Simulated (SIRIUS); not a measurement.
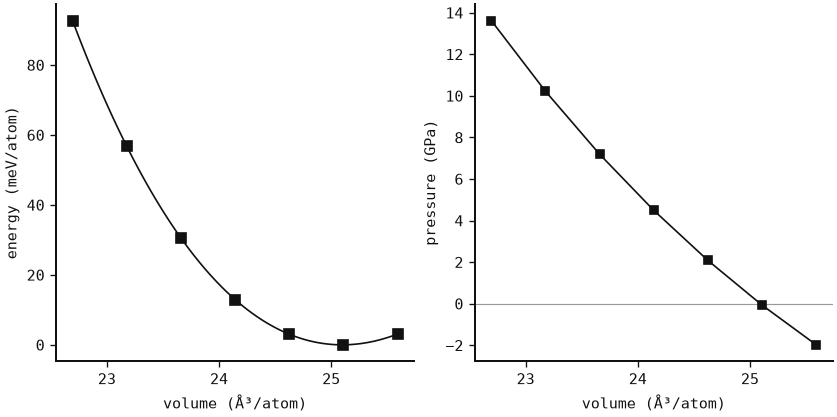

The picture above shows the energy and pressure against volume for Te₂Pt, space group P-3m1 (No. 164).

Starting cell:
```
CELL_PARAMETERS angstrom
4.01000 0.00000 0.00000
-2.00500 3.47276 0.00000
0.00000 0.00000 5.20100
ATOMIC_POSITIONS crystal
Pt 0.00000 0.00000 0.00000
Te 0.66667 0.33333 0.75000
Te 0.33333 0.66667 0.25000
```

Computed with SIRIUS 7.12.0: plane-wave DFT, no spin polarisation; energies at scaled volumes of the given cell, shape and fractions fixed, counted from the fit's minimum, third-order Birch-Murnaghan fit. Level: PBEsol.

```tsv
setting	value
k mesh	8×8×5
occupations	Fermi–Dirac
smearing width	0.05 eV
potentials	dojo sr pbesol 0.4.1 standard
wave cutoff	1152 eV
density cutoff	4606 eV
```

> What equilibrium volume and bulk modulus follow from the curve?

A third-order Birch–Murnaghan fit gives V0 = 25.10 Å³/atom, B0 = 106 GPa and B′ = 4.9.

> How does the pressure vary with volume?

It falls from 13.62 GPa at volume 22.69 Å³/atom to −1.98 GPa at 25.59 Å³/atom, and changes sign near 25.09 Å³/atom.

Limits of the calculation: spin-orbit coupling left out, heavy elements; the atomic fractions, and in a volume scan the shape, are frozen while scaling, which makes layered, chain and framework solids too stiff.

Cost: the PBEsol equation of state behind this (3 atoms in its input) took 28 min (wall time) on 4 threads of Intel Xeon at 2.5 GHz (Skylake/Cascade Lake). The host was shared with other jobs, which can slow a run.
